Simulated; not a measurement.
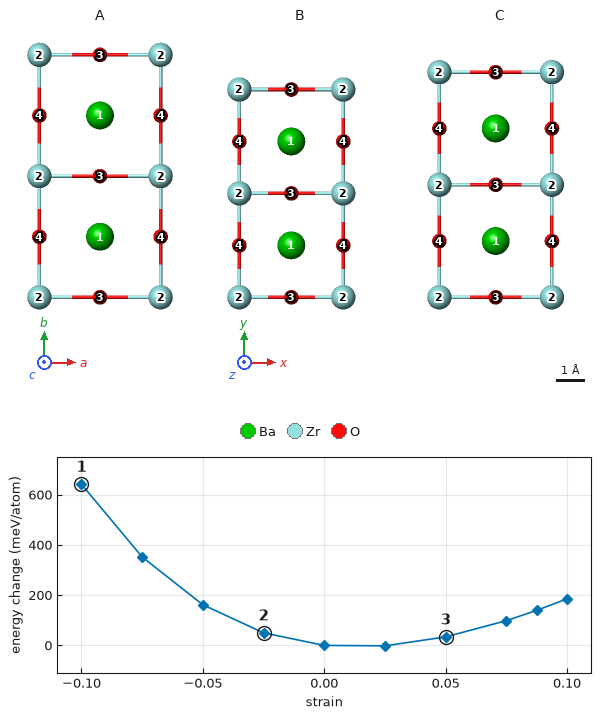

A crystal of BaZrO$_{3}$ (Pm-3m): the cell is strained equally along x and y, with the atoms kept at their fractional coordinates. x, y and z are the Cartesian axes of the input. The frames are shuffled; the numbered points of the plot belong to them. The picture is a ball-and-stick view of the cell of the calculation, repeated 1 × 2 × 1 with one cell outlined, seen along the c axis.

The calculation used DFT PBE, scalar-relativistic, plane waves, PAW. (plane-wave cutoff 420 eV; k-point mesh 6 × 6 × 6; occupations gaussian; smearing width 0.05 eV; no spin polarisation). Energies (free energies at the smearing named) are counted from the cell as listed in its source, which wasn't relaxed.

Match the frames to the points.

Answer. Point 1 is frame B (the strain −0.10, 642 meV/atom); 2 is frame C (the strain −0.025, 50 meV/atom); 3 is frame A (the strain 0.05, 34 meV/atom). Of the computed points the lowest is at the strain 0.025, −2 meV/atom. The unrelaxed reference is under a pressure of 5.2 GPa, which tilts the curve. The distortion takes the space group from Pm-3m to P4/mmm. At the strain −0.10 the cell of the drawing goes a 4.181 → 3.763 Å, b 4.181 → 3.763 Å.

Time and hardware: 10 of the runs behind this (PBE single point; inputs of 5 atoms) needed 3.4 to 6.8 s of wall time each (median 4.6 s), on one thread of Arm Neoverse V1. Launch command: `dft run input.yaml --threads 1 --pin off --max-ram 2560MiB --backend cpu --events-out ev --progress --plain --runs-dir out`. The hosts were shared, so the times are rough. The program was a development build.
